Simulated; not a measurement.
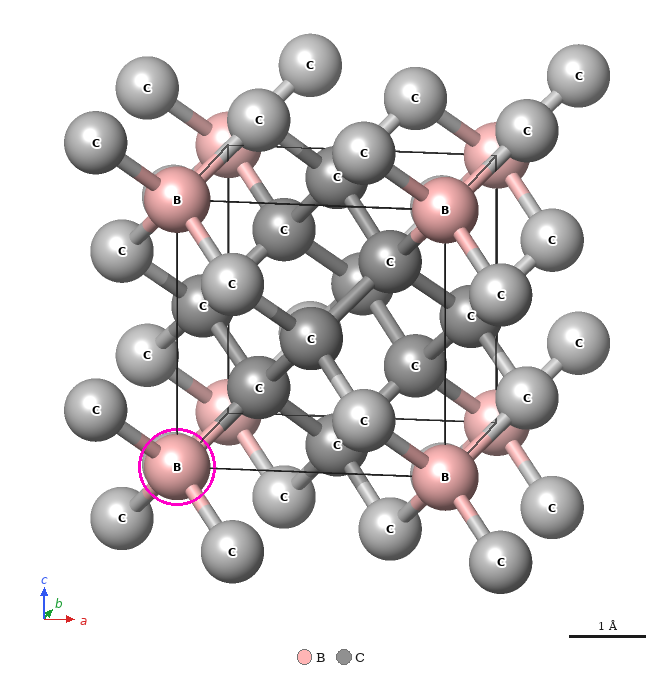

View slightly off an axis, drawn as a ball-and-stick model. The conventional unit cell is outlined; an atom on or near a face, edge or corner is repeated at each equivalent position. The bonded neighbours beyond the faces are included, in fainter colours.

Bonding distances used: B–C up to 1.86 Å, C–C up to 1.76 Å (cut-off distances).

**What is the chemical formula?**

BC$_{7}$. The cell holds 1 B, 7 C, counting shared atoms by their share.

**One atom is circled. What is it, and what surrounds it?**

It is the only boron atom in the cell, bonded to four C in a tetrahedral arrangement at about 1.6 Å.

**Determine the space group.**

P-43m (No. 215), with B on 1a, C on 3c and C on 4e.

**How far does the bonding extend?**

The bonds build a three-dimensional framework.

Starting structure: a structure listed in the Materials Project. Cell shown after relaxation with DFT PBEsol, scalar-relativistic, plane waves, PAW.

The PBEsol cell relaxation behind this (8 atoms in its input) took 3.1 min (wall time) on 2 threads of Intel Xeon Platinum 8375C (Ice Lake), with a peak memory of 0.87 GiB. The host was shared with other jobs. The program was a development build.
